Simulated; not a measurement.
Here is a crystal structure:

```cif
data_structure
_symmetry_space_group_name_H-M 'P 1'
_symmetry_Int_Tables_number 1
_cell_length_a 3.4170
_cell_length_b 3.4170
_cell_length_c 3.4170
_cell_angle_alpha 90.000
_cell_angle_beta 90.000
_cell_angle_gamma 90.000
_cell_volume 39.90
loop_
_atom_site_label
_atom_site_type_symbol
_atom_site_fract_x
_atom_site_fract_y
_atom_site_fract_z
_atom_site_occupancy
Tb1 Tb 0.50000 0.50000 0.50000 1
Rh1 Rh 0.00000 0.00000 0.00000 1
```

Question: What does this file describe?

Answer: The material is TbRh. The symmetry is that of Pm-3m (No. 221), on a primitive cubic lattice. Type of structure: caesium chloride (CsCl, B2) type. Cell content 1 Tb, 1 Rh; Z = 1. Around each Tb lie eight Rh in a cubic arrangement at 2.96 Å. The neighbours of Rh are eight Tb in a cubic arrangement at 2.96 Å. The bonds build a three-dimensional framework.

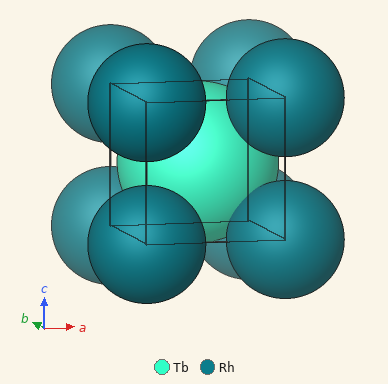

Crystal structure, space-filling style, seen slightly off an axis. Lines trace the edges of the conventional unit cell. Colours: terbium teal, rhodium blue.

The structure was taken from a structure as deposited in the Crystallography Open Database. Earlier steps of the study may have refined or changed the cell and positions. The program was used for an electronic-structure calculation on it.

At this level of theory the cell isn't at rest (stretched, at -11 GPa), so its distances can differ from those at equilibrium, the more so the softer the solid.

Timing: the run behind this (4 atoms in its input) took 3.5 s on 2 threads (processor not recorded). The program was a development build.
